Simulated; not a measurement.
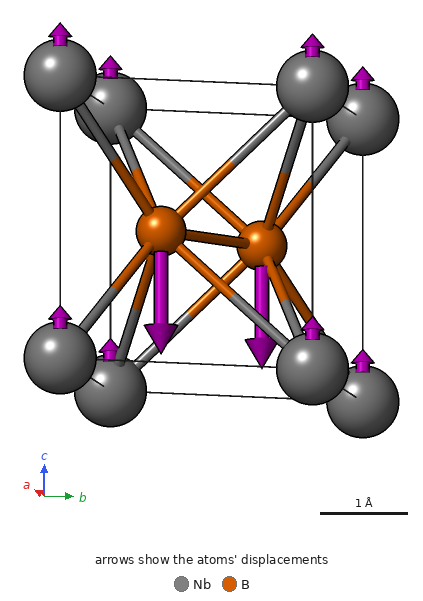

One vibrational mode of solid NbB$_{2}$ at the zone centre. Displacements are drawn as purple arrows; their common scale and sign are arbitrary. A ball-and-stick model of the cell of the calculation, seen from a free direction.

All numbers below come from DFT LDA, scalar-relativistic, plane waves, PAW. Set-up: plane-wave cutoff 420 eV; k-point mesh 18 × 18 × 12; occupations fermi dirac; smearing width 0.15 eV; no spin polarisation.

The frequencies depend somewhat on the k-mesh and the smearing.

Describe the mode and give its frequency.

Answer. This is the A₂u mode at 14.8 THz, optical level 2 of 4, counted from below, infrared-active by symmetry. The B sublattice moves against the Nb sublattice, along c; the kinetic energy is shared as B 81 %, Nb 19 %. The crystal is a metal, so free carriers screen the infrared response.

Timing: the LDA phonon run behind this took 45 s on one thread of Intel Xeon 6975P-C (Granite Rapids), with a peak memory of 1.1 GiB. The host was shared, so the time is rough. The program was a development build.
